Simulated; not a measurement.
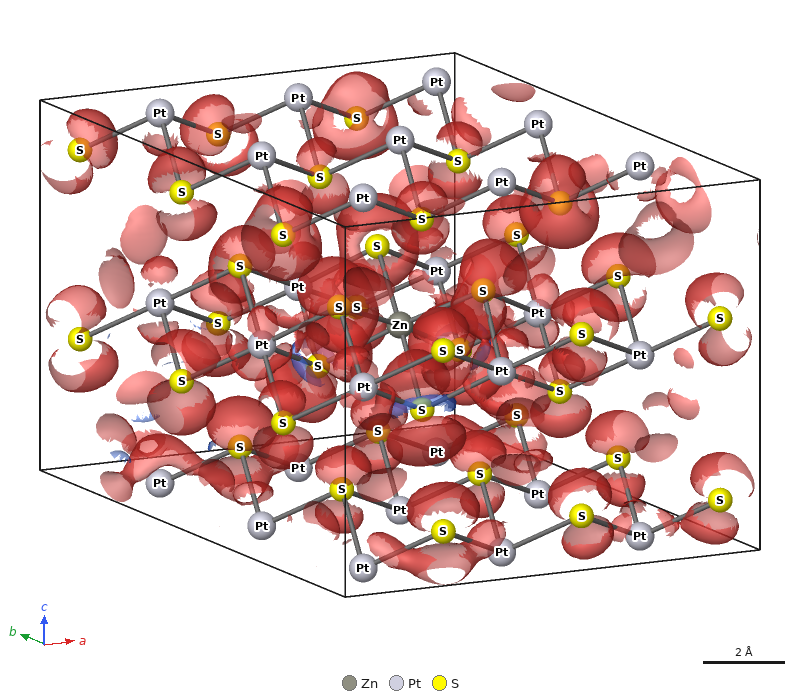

The picture shows: Zn on a platinum site in PtS2 (54-site supercell, charge −1 at the neutral defect's positions). Change of density from the neutral defect, for each electron added, positive where density is gained: red surfaces at +0.002 and blue ones at −0.002 1/Å³, in the supercell (defect at the centre) seen at an oblique angle (the regions close to the nuclei are left out). Cores are masked to 0.8 Å (Zn), 0.9 Å (Pt) and 0.7 Å (S).

Host space group P-3m1; k mesh 3×3×1, Gaussian smearing of 0.05 eV; spin-polarised; the charge is compensated by a uniform background, with no correction for the cell's size. The defect started at one place with small seeded moments; other sites and spin states weren't tried.

Theory: DFT PBE, scalar-relativistic, plane waves, PAW.

In a PAW calculation such maps are meaningful between the atoms, not at the nuclei.

Where does the charge come from or go?

The map is the change of the whole density, so it holds the host's screening as well as the carrier: under 10 % of it stands above the even share that like atoms far from the site hold, and about 20 % lies on the seven atoms within 2.6 Å of the site, out of 54. Shares are sums over atomic cells sized by the Bader volumes. Neither charge state keeps a moment in this calculation; in the one with an odd electron count both spins share partly filled bands, which isn't shown to be the ground state. The charged cell has no gap at its Fermi level and the moment changes by less than the charge: the charge is exchanged largely with partly filled bands or levels, so in this small cell it isn't a clean charge state of the defect, whatever the isolated defect does.

Timing: 4 timed runs behind this (inputs of 54 atoms) needed 16 s to 16 min of wall time each, on 8 threads of Arm Neoverse V1. Launch command: `dft run input.yaml --threads 8 --pin off --max-ram 16384MiB --backend cpu --events-out ev --progress --plain --runs-dir out`. The machines were shared, and the program was a development build.
